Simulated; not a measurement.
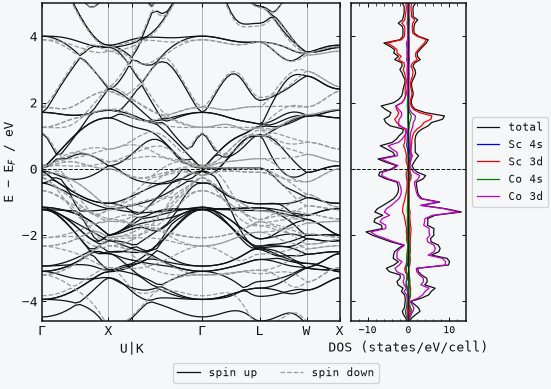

Band structure and density of states. Energies are counted from the Fermi level. The partial curves are projected on Löwdin-orthogonalised atomic shells. Spin-down states are drawn negative.

System: ScCo₂, space group Fd-3m, 6 atoms in the cell.

Space group Fd-3m:1 (No. 227). a = 6.895 Å, b = 6.895 Å, c = 6.895 Å, α = 90.00°, β = 90.00°, γ = 90.00°
```tsv
atom	site	symmetry	x	y	z
Sc	8b	-43m	0.0000	0.0000	0.5000
Co	16c	.-3m	0.1250	0.1250	0.1250
```

Level of theory: DFT PBE, scalar-relativistic, plane waves, PAW, spin-polarised, 10×10×10 k mesh, 420 eV cutoff, Gaussian smearing of 0.1 eV.

### Metal, semiconductor or insulator?

A metal: bands cross the Fermi level along this path.

### Is the cell magnetic? Give the net moment.

The two spin channels differ: the cell has a net moment of 3.5 μB, with spin up in the majority.

### On which lines of the path do bands cross the Fermi level?

Bands cross the Fermi level on every line of the path.

Cost: the run behind this (6 atoms in its input, 2 SCF iterations) took 1.8 min of wall time on one thread of Intel Xeon Platinum 8375C (Ice Lake), with a peak memory of 0.69 GiB. The host was shared, so the time is rough. The program was a development build.
